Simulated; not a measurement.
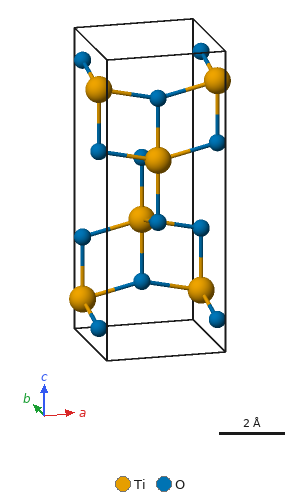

Normal modes of solid TiO2, space group I4₁/amd (No. 141), at the zone centre. The picture is a ball-and-stick view of the conventional cell (2 times the calculation's cell), seen slightly off an axis. Lengths and directions refer to the drawn axes.

Method: DFT r2SCAN+U, scalar-relativistic, plane waves, PAW.

The input:
```yaml
crystal:
  lattice:
    - [2.6847585539, -2.6847645963, -0.0201584547]
    - [2.6847585539, 2.6847645963, -0.0201584547]
    - [-2.6485578781, 0.0, 4.8501018565]
  atoms:
    - { symbol: Ti, position: [0.1249948851, 0.8750051149, 0.25] }
    - { symbol: Ti, position: [0.8750051149, 0.1249948851, 0.75] }
    - { symbol: O, position: [0.3311340192, 0.0811285959, 0.6622697772] }
    - { symbol: O, position: [0.6688659808, 0.9188714041, 0.3377302228] }
    - { symbol: O, position: [0.9188714041, 0.6688659808, 0.8377302228] }
    - { symbol: O, position: [0.0811285959, 0.3311340192, 0.1622697772] }
basis:
  ecutwfc: 500
kpoints:
  mp_grid: { grid: [6, 6, 6] }
hamiltonian:
  xc: r2scan
  hubbard: { sites: [{ species: Ti, l: d, u_eff: 4.0 }] }
scf:
  occupations: { method: gaussian, width: 0.05 }
output:
  eigenvalues: true
phonons:
  method: fd
  supercell: [1, 1, 1]
  amplitude: 0.02
  eigenvectors: true
  dielectric: false
```

Run as
```bash
dft run input.yaml --threads 2 --pin off --max-ram 5120MiB --backend cpu --events-out ev --progress --plain --runs-dir out
```

Frequencies are those without the non-analytic (LO–TO) term.

Q: Which optical modes does it have, at what frequencies, and is it stable there?

A: The calculation's cell holds 6 atoms, so there are 15 optical modes, in 10 levels. The optical modes span 3E_g + 2E_u + A₂u + 2B₁g + A₁g + B₂u. No level is unstable.

```csv
level,symmetry,frequency (cm⁻¹),activity
1,E_g,172,Raman-active
2,E_g,199,Raman-active
3,E_u,284,infrared-active
4,A₂u,382,infrared-active
5,B₁g,403,Raman-active
6,E_u,441,infrared-active
7,B₁g,511,Raman-active
8,A₁g,527,Raman-active
9,B₂u,552,silent
10,E_g,643,Raman-active
```

The displacement patterns (one member of each degenerate set), 6 of the levels:

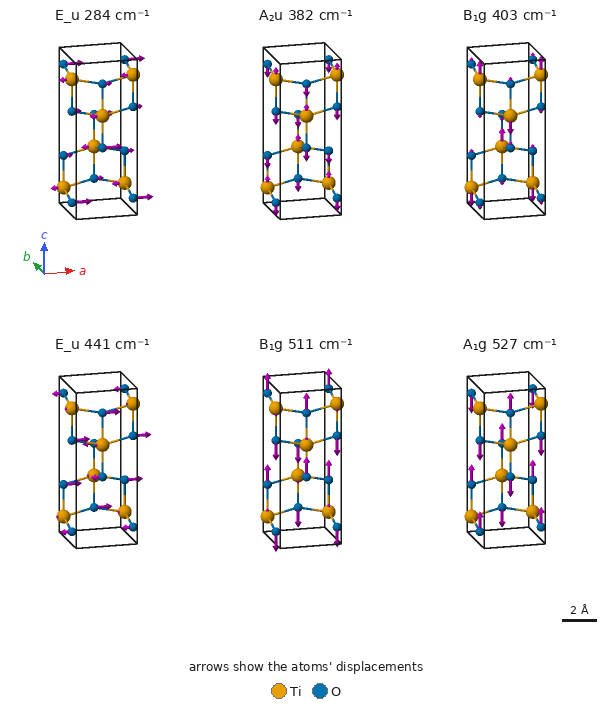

Run time: the r2SCAN+U phonon run behind this took 5.7 min on 2 threads of Arm Neoverse V2, with a peak memory of 1.2 GiB. The host was shared, and the program was a development build.
